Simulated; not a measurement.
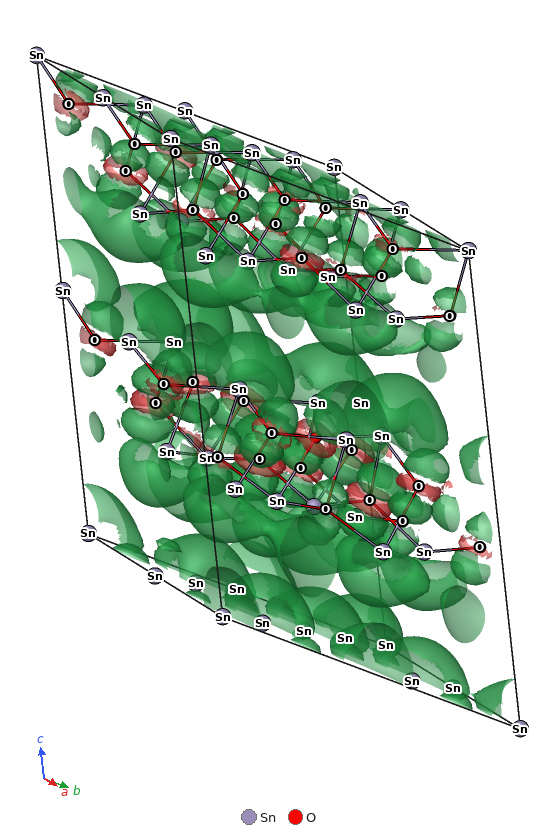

*A tin vacancy in SnO (64-site supercell, charge −2 at the neutral defect's positions). Change of density from the neutral defect, for each electron added, positive where density is gained: green surfaces at +0.0015 and red ones at −0.0015 1/Å³, in the supercell (defect at the centre) seen slightly off an axis (the regions close to the nuclei are left out). Cores are masked to 0.9 Å (Sn) and 0.6 Å (O).*

Host space group Pmn2_1; k mesh 1×1×1 (Γ alone, too coarse to place levels well against the band edges), Gaussian smearing of 0.05 eV; spin-polarised; the charge is compensated by a uniform background, with no correction for the cell's size. The host cell comes from a database of computed structures, not from a measurement. The defect started at one place with small seeded moments; other sites and spin states weren't tried.

Computed with an electronic-structure code, DFT PBE, scalar-relativistic, plane waves, PAW.

In a PAW calculation such maps are meaningful between the atoms, not at the nuclei.

Question: Where does the charge come from or go?

Answer: The map is the change of the whole density, so it holds the host's screening as well as the carrier: under 10 % of it stands above the even share that like atoms far from the site hold, and under 10 % lies on the three atoms within 2.6 Å of the site, out of 63.
- Shares are sums over atomic cells sized by the Bader volumes.
- Neither charge state keeps a moment in this calculation.

Run times: 4 timed runs behind this (inputs of 63 to 64 atoms) took 9.8 s to 3.2 min of wall time each, on 8 threads of Arm Neoverse N1. Launch command: `dft run input.yaml --threads 8 --pin off --max-ram 16384MiB --backend cpu --events-out ev --progress --plain --runs-dir out`. The machines were shared, and the program was a development build.
